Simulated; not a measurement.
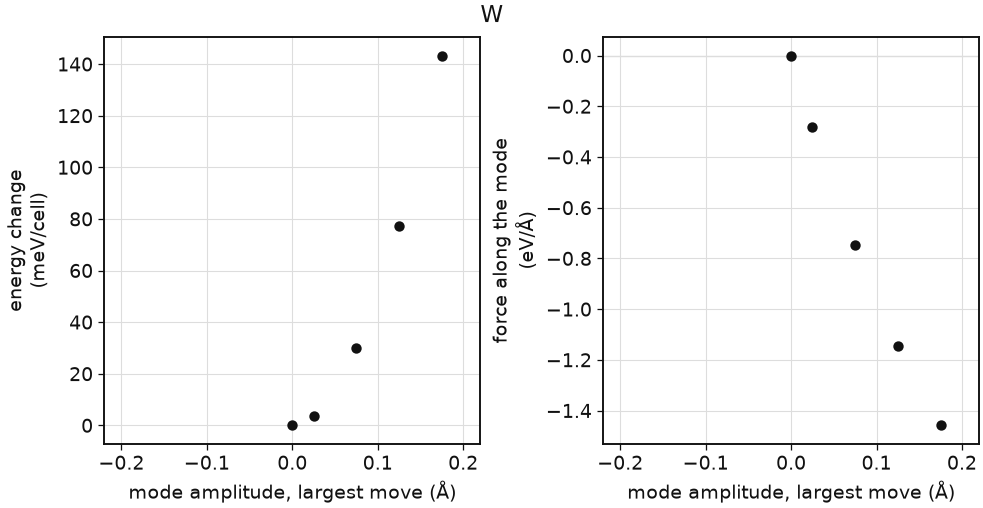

The plot gives the computed energy change and force along the mode against mode amplitude for W, space group Fm-3m (No. 225).

The given structure:
```xyz
2
Lattice="0.0000 -2.0300 -2.0300 0.0000 2.0300 -2.0300 4.0600 0.0000 0.0000" Properties=species:S:1:pos:R:3 pbc="T T T"
W     2.0300    0.0000   -2.0300
W     0.0000    0.0000    0.0000
```

Displacement pattern for amplitude 1 (x, y, z for each atom, in the order of the cell):
```json
{"atom": "W1", "x": "0.00", "y": "-0.71", "z": "-0.71"}
{"atom": "W2", "x": "0.00", "y": "0.71", "z": "0.71"}
```

Computed with an electronic-structure code: a normal mode of the cell frozen into a crystal at growing amplitude, by plane-wave density functional theory with PAW datasets, free energies less that of the undisturbed cell; scalar-relativistic. Level: r2SCAN, no spin polarisation.

wave cutoff 500 eV; k mesh 16×16×12; occupations Gaussian; smearing width 0.15 eV; k shift (0, 0, 0) (mesh steps); start as given.

The points at mode amplitude −0.15, −0.05, 0.1 and 0.2 follow from computed ones by symmetry.

The points at mode amplitude −0.200 Å, −0.150 Å, −0.100 Å, −0.050 Å, 0.050 Å, 0.100 Å, 0.150 Å and 0.200 Å are left out of the plot. What values does the calculation give there?

```json
{"mode amplitude, largest move (Å)": "-0.200", "energy change (meV/cell)": "182.2", "force along the mode (eV/Å)": "1.69"}
{"mode amplitude, largest move (Å)": "-0.150", "energy change (meV/cell)": "108.4", "force along the mode (eV/Å)": "1.33"}
{"mode amplitude, largest move (Å)": "-0.100", "energy change (meV/cell)": "51.2", "force along the mode (eV/Å)": "0.95"}
{"mode amplitude, largest move (Å)": "-0.050", "energy change (meV/cell)": "13.8", "force along the mode (eV/Å)": "0.53"}
{"mode amplitude, largest move (Å)": "0.050", "energy change (meV/cell)": "13.8", "force along the mode (eV/Å)": "-0.53"}
{"mode amplitude, largest move (Å)": "0.100", "energy change (meV/cell)": "51.2", "force along the mode (eV/Å)": "-0.95"}
{"mode amplitude, largest move (Å)": "0.150", "energy change (meV/cell)": "108.4", "force along the mode (eV/Å)": "-1.33"}
{"mode amplitude, largest move (Å)": "0.200", "energy change (meV/cell)": "182.2", "force along the mode (eV/Å)": "-1.69"}
```

Limits of the calculation: reference crystal is not relaxed.

Timing: 9 of the runs behind this (r2SCAN single point; inputs of 2 atoms) needed 13 to 35 s of wall time each (median 23 s), on 2 threads of Arm Neoverse V1. Launch command: `dft run input.yaml --threads 2 --pin off --max-ram 5120MiB --backend cpu --events-out ev --progress --plain --runs-dir out`. The hosts were shared with other jobs. The program was a development build.
